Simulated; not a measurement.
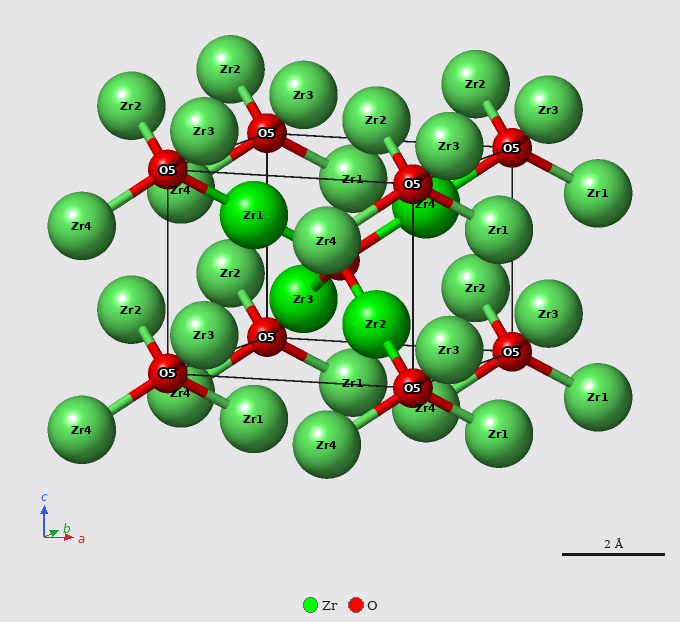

**Figure 1.** The input geometry (ball-and-stick view of the cell of the calculation, seen slightly off an axis; neighbours outside the cell are drawn fainter; atoms are numbered from 1 in the order of the input). An atom can appear more than once, as a periodic image. Near neighbours in the periodic cell (some may lie outside the picture): Zr has 2 O at 2.11 Å; O has 4 Zr at 2.11 Å.

Single-point calculation of Zr2O

- system: Zr2O (6 atoms in the cell)
- method: DFT PBEsol, scalar-relativistic, plane waves, PAW, no spin polarisation

The structure derives from a Materials Project entry. It belongs to a series of runs on one base structure; here: ratio of the length along z to the lengths across it x 0.78, volume and fractional coordinates fixed. Figures and captions count atoms from 1; the log counts them from 0 in places.

Input file:
```yaml
crystal:
  lattice:
    - [5.2147774207, 0.0, 0.0]
    - [0.0, 5.2147774207, 0.0]
    - [0.0, 0.0, 4.0675263881]
  atoms:
    - { symbol: Zr, position: [0.25, 0.25, 0.75] }
    - { symbol: Zr, position: [0.75, 0.25, 0.25] }
    - { symbol: Zr, position: [0.25, 0.75, 0.25] }
    - { symbol: Zr, position: [0.75, 0.75, 0.75] }
    - { symbol: O, position: [0.0, 0.0, 0.0] }
    - { symbol: O, position: [0.5, 0.5, 0.5] }
basis:
  ecutwfc: 420
kpoints:
  mp_grid: { grid: [12, 12, 12] }
hamiltonian:
  xc: pbesol
scf:
  occupations: { method: gaussian, width: 0.15 }
output:
  forces: true
  stress: true
  eigenvalues: true
  write_density: true
  write_potential: true
  elf: true
  volumetric_format: npy
```

Hardware: 1 thread of Intel Xeon @ 2.70GHz, 189 GiB of memory available, shared host.

Run as:
```bash
dft run input.yaml --threads 1 --pin off --max-ram 2560MiB --backend cpu --events-out ev --progress --plain --runs-dir out
```

The program's output:
```
Engine: dft, x86_64-unknown-linux-gnu
Pseudopotentials: kind: paw
Pseudopotential: Zr, paw, valence charge 12, recommended cutoff 420 eV (normal), Zr.paw
Pseudopotential: O, paw, valence charge 6, recommended cutoff 420 eV (normal), O.paw
Functional definition: PBEsol
  exchange = pbesol_x
  correlation = pbesol_c
Crystal: 6 atoms, lattice volume = 110.612 Å³
Basis set: ecut = 420 eV, 2165 PW (Γ), exchange–correlation on 72×72×60 points (8 copies of the dense FFT grid, shifted against one another)
Bands: 36, of which v1, the nominal top of the filled ones, is band 30 counted from 1 (29 counted from 0)
Symmetry: 16 space group operations
Space group: P42/nnm (ITA 134), of the structure as read, at distance tolerance 4.8e-5 Å
k-points: 196 of 1728
Non-local potential: Zr, projectors of the file, l = 0: 3, l = 1: 2, l = 2: 2, l = 3: 2
Non-local potential: O, projectors of the file, l = 0: 2, l = 1: 2, l = 2: 1
PAW form: soft (Blöchl's): semilocal exchange-correlation on the pseudo side does not see the compensation charge
PAW frozen core: Zr, regenerated for the run's functional, and the local potential with it (the file was generated under x = pbe(κ = 0.804, μ = 0.2195149727645171), c = pbe(β = 0.06672455060314922))
PAW frozen core: O, regenerated for the run's functional, and the local potential with it (the file was generated under x = pbe(κ = 0.804, μ = 0.2195149727645171), c = pbe(β = 0.06672455060314922))
PAW one-centre angular grid: Zr, 590 points (default); XC on 64 Gauss nodes
PAW one-centre angular grid: O, 110 points (default); XC on 64 Gauss nodes
Initial density: superposition of atomic densities (neutral atoms: chi_scale 0, normalization atom), corrected by the library's trained network
Initial wavefunctions: pseudopotential atomic-orbital guess
Functional: x = pbesol(κ = 0.804, μ = 0.12345679012345678), c = pbesol(β = 0.046)
SCF iter   1: F=—  HF=-17640.440258 eV  |F-HF|=—  |Δ(HF+E_count)|=         —  Δρ=9.07e-3  dr2=9.36e-2  ethr=1.77e-3  ⟨swp⟩=4.3  Hψ=27126  notcnv=0
preconditioner: auto → Kerker (q_TF=auto, 2.464 Å⁻¹)  [metal: Δε(μ)=0.003 eV  Ē_g=4.923 eV  σ=0.150 eV  W_gap=0.01  n_scr=30 (ndim 8)  ℏωp=17.3 eV  f_vac=0.000  D(μ)=5.78/eV (n_scr^D=46)]
SCF iter   2: F=—  HF=-17640.422905 eV  |F-HF|=—  |Δ(HF+E_count)|=   1.74e-2  Δρ=3.95e-3  dr2=2.00e-2  ethr=1.56e-4  ⟨swp⟩=2.0  Hψ=10210  notcnv=0
SCF iter   3: F=—  HF=-17640.419147 eV  |F-HF|=—  |Δ(HF+E_count)|=   3.76e-3  Δρ=1.96e-3  dr2=5.89e-3  ethr=3.34e-5  ⟨swp⟩=2.6  Hψ=9368  notcnv=0
SCF iter   4: F=—  HF=-17640.417818 eV  |F-HF|=—  |Δ(HF+E_count)|=   1.33e-3  Δρ=3.90e-4  dr2=1.33e-4  ethr=9.82e-6  ⟨swp⟩=2.1  Hψ=9513  notcnv=0
SCF iter   5: F=—  HF=-17640.417796 eV  |F-HF|=—  |Δ(HF+E_count)|=   2.14e-5  Δρ=5.90e-5  dr2=2.57e-6  ethr=2.22e-7  ⟨swp⟩=2.7  Hψ=13024  notcnv=0
SCF iter   6: F=—  HF=-17640.417701 eV  |F-HF|=—  |Δ(HF+E_count)|=   9.50e-5  Δρ=1.02e-5  dr2=8.32e-8  ethr=1.67e-10  ⟨swp⟩=9.3  Hψ=48462  notcnv=0
SCF iter   7: F=-17640.417701 eV  HF=-17640.417701 eV  |F-HF|=5.97e-10  |Δ(HF+E_count)|=   2.39e-8  Δρ=2.00e-6  dr2=4.17e-9  ethr=1.39e-10  ⟨swp⟩=5.7  Hψ=40172  notcnv=0
SCF 1 converged in 7 iterations: F = -17640.417701 eV  dr2 = 4.17e-9
  greatest PAW one-centre occupation: 0.997 electrons in one spin orbital (limit 2), on the Zr atom at site 3 (counted from 0), in its partial waves of l = 0
SCF converged after 7 iterations
Free energy (F): -17640.417701 eV
Harris-Foulkes:  -17640.417701 eV  (|F-HF|=5.97e-10)
Internal energy: -17640.351405 eV  (E = F + TS)
E sigma→0 (E₀):  -17640.384553 eV
Entropy (-TS):   -0.066296 eV (-11.049 meV/atom)
Fermi energy:    12.890958 eV
--- Per-component energies (eV) ---
  E_band       = -436.512815
  E_kinetic    = 1683.160801
  E_local      = -3471.942726  (includes V_loc(G=0)·N_el)
  E_nonlocal   = 421.857516
  E_hartree    = 1137.415195
  E_xc         = -786.552989
  E_vxc        = -947.147594  (∫ρ·V_xc dr)
  E_paw        = -11904.907934  (= ΣΔE_a)
  E_vpaw       = -397.278208  (= ΣTr[D̂ρ^β])
  E_aug_tail   = 0.005053  (compensation charges beyond the density's cutoff)
  E_ewald      = -4720.119778
  E_core_change = 0.733458  (= ΣΔE_core)
  E_smearing   = -0.066296  (= −TS)
  E_closure    = -0.000000  (closes the sum)
  Σ components = -17640.417701   (vs F -17640.417701, Δ=0.00e0)
--- Forces (eV/Å), atoms counted from 1 ---
  atom   1  Zr     0.00000000    -0.00000000    -0.00000000
  atom   2  Zr     0.00000000    -0.00000000    -0.00000000
  atom   3  Zr     0.00000000    -0.00000000    -0.00000000
  atom   4  Zr     0.00000000    -0.00000000    -0.00000000
  atom   5  O      0.00000000     0.00000000     0.00000000
  atom   6  O     -0.00000000     0.00000000    -0.00000000
  max |Σ_I F_I| component: 2.33e-28 eV/Å
--- Stress (GPa, compression-positive) ---
       -5.938701      -0.000000      -0.000000
       -0.000000      -5.938701      -0.000000
       -0.000000      -0.000000       2.875429
  P = ⅓ Tr σ = -3.0007 GPa (-30.007 kbar)
--- Band table (eV; the first three rows and the last of 196) ---
  k-point 0: bands = ["-36.1240", "-36.0309", "-36.0309", "-35.9801", "-15.4269", "-14.4344", "-14.4344", "-14.3150", "-14.2965", "-14.1669", "-14.0609", "-14.0609", "-13.8334", "-13.8328", "-13.8328", "-13.7800", "-7.6861", "-5.5631", "5.2975", "5.2975", "5.8094", "7.9919", "8.0194", "8.0194", "8.4258", "10.9046", "11.0382", "11.0382", "11.6395", "11.8562", "13.8505", "14.0049", "14.5840", "14.5840", "15.6206", "15.6864"]
  k-point 1: bands = ["-36.1215", "-36.0307", "-36.0307", "-35.9825", "-15.4092", "-14.4307", "-14.4307", "-14.3100", "-14.2878", "-14.1928", "-14.0629", "-14.0629", "-13.8463", "-13.8379", "-13.8379", "-13.7890", "-7.6453", "-5.5971", "5.3298", "5.3298", "5.8358", "7.8238", "7.9605", "7.9605", "8.6047", "11.0251", "11.1474", "11.1474", "11.6461", "11.8819", "13.8830", "13.8899", "14.5936", "14.5936", "15.4771", "15.6487"]
  k-point 2: bands = ["-36.1140", "-36.0304", "-36.0304", "-35.9894", "-15.3570", "-14.4204", "-14.4204", "-14.2946", "-14.2683", "-14.2623", "-14.0678", "-14.0678", "-13.8821", "-13.8527", "-13.8527", "-13.8151", "-7.5274", "-5.6972", "5.4212", "5.4212", "5.9117", "7.5396", "7.8076", "7.8076", "8.9449", "11.3523", "11.4500", "11.4500", "11.6703", "11.9436", "13.5779", "14.0073", "14.6261", "14.6261", "15.0357", "15.7214"]
  k-point 195: bands = ["-36.0515", "-36.0364", "-36.0364", "-36.0337", "-15.4338", "-14.5121", "-14.4889", "-14.4889", "-14.2132", "-14.2132", "-14.0231", "-13.9140", "-13.9068", "-13.8606", "-13.7925", "-13.7925", "-7.6609", "-5.5632", "5.4761", "5.4761", "5.6657", "7.5196", "7.8171", "7.8171", "10.3970", "10.3970", "11.4875", "12.1381", "12.4730", "13.8429", "13.8429", "14.3743", "14.3743", "14.5701", "15.2351", "15.3201"]
```

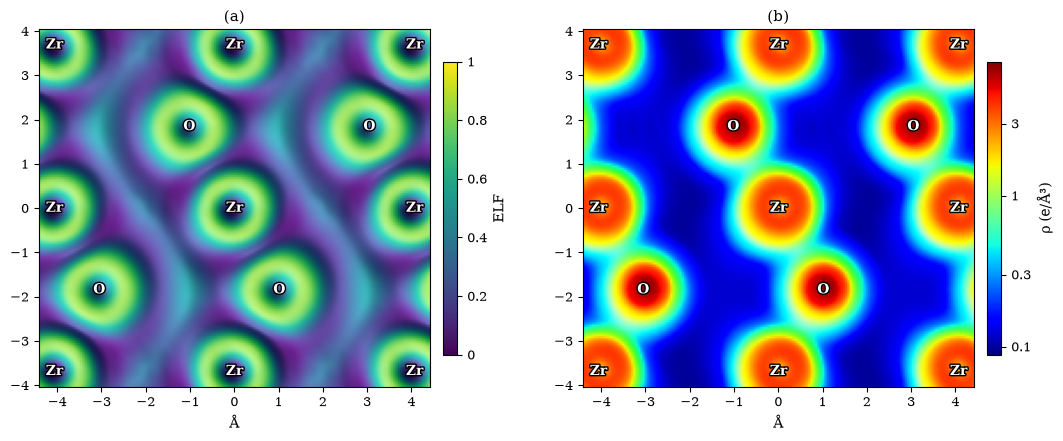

**Figure 2.** (a) electron localisation function; (b) valence electron density on the (11̄0) plane of the conventional cell. Atoms in the plane: Zr and O. Zr–O (2.11 Å): ρ at the midpoint is about 0.66 e/Å³; the ELF peaks at about 0.80 in the valence shell of O, 0.6 Å from its nucleus, and drops to about 0.20 between the two atoms; no shared pair; the contact is polar. Away from the nuclei the density in this plane falls to 0.09 e/Å³ at its lowest. The strong features right at Zr lie inside the PAW spheres (semicore, d or f shells) and say nothing about bonding. The fields are those of the smooth PAW valence density.

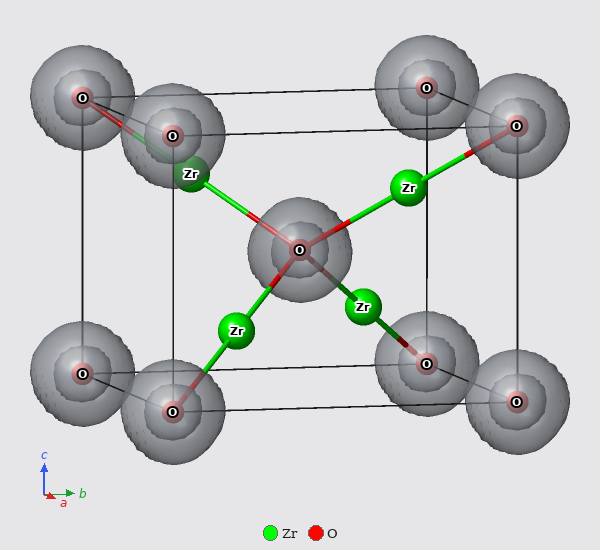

**Figure 3.** Isosurface of the ELF at 0.75 (grey), seen slightly off an axis. Only the valence region is drawn (cores and ρ < 0.01 e/Å³ removed). Sticks mark near contacts. The outline is the cell set on symmetry axes. Values along some short contacts: Zr–O (2.11 Å): the ELF peaks at about 0.80 in the valence shell of O, 0.6 Å from its nucleus, and drops to about 0.20 between the two atoms (a polar contact without a shared pair, in a metal).

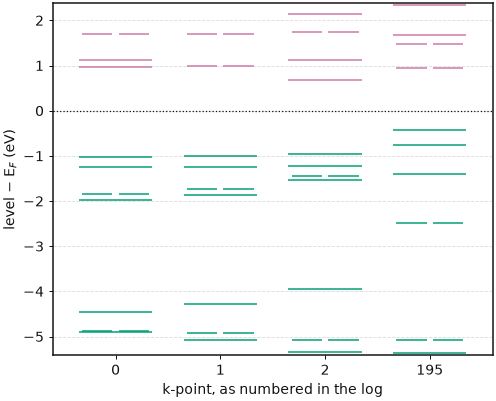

**Figure 4.** Kohn–Sham levels near the Fermi level (dotted) at the few k-points that the log prints; levels within 0.02 eV of each other stand side by side. The system is metallic on the full mesh.

Key numbers:

```tsv
quantity	value
outcome	converged
space group (tolerance 0.01 Å)	P4₂/nnm (134)
electrons treated	60
free energy	−17640.4177 eV
Fermi energy	12.891 eV
gap on the k-point mesh	none (metallic)
pressure	−3.00 GPa
largest force (length of the vector)	under 0.001 eV/Å
wall time	57 s
peak memory	0.76 GiB
```
